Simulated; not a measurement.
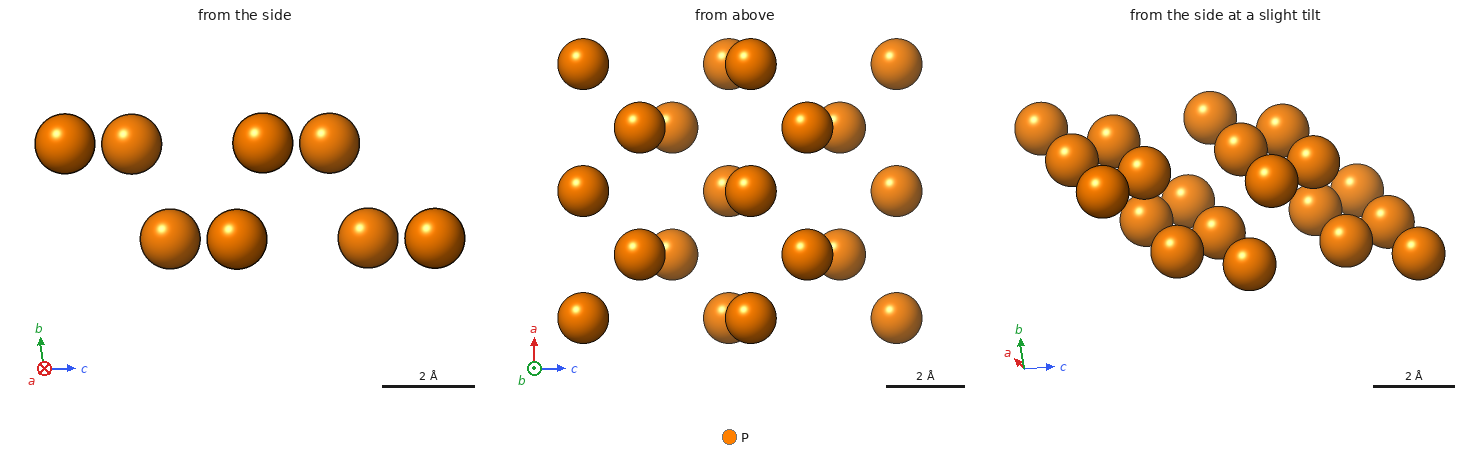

A spheres-only picture of a periodic sheet, seen from the side, from above and from the side at a slight tilt. The surface normal points up in side views; the vacuum is left out. 2×1 cells are drawn in the plane, with atoms at the edges repeated.

The cell holds 8 P.

Q: How far does the slab extend along the normal?

A: About 2.1 Å from the lowest to the highest atom.

Q: What is the order of the atomic planes, starting from the top?

A: Two planes: P / P.

The cell started as a structure listed in the Materials Project. The crystal was then opened or pressed together across a cut. A calculation with the program used it as input.

At this level of theory the run's own cell isn't at rest (forces up to 0.7 eV/Å), so its distances can differ from those at equilibrium, the more so the softer the solid.

Time and hardware: the PBEsol single point behind this (8 atoms in its input) took 14 s of wall time on 2 threads of Arm Neoverse V1, with a peak memory of 1 GiB. The host was shared with other jobs. The program was a development build.
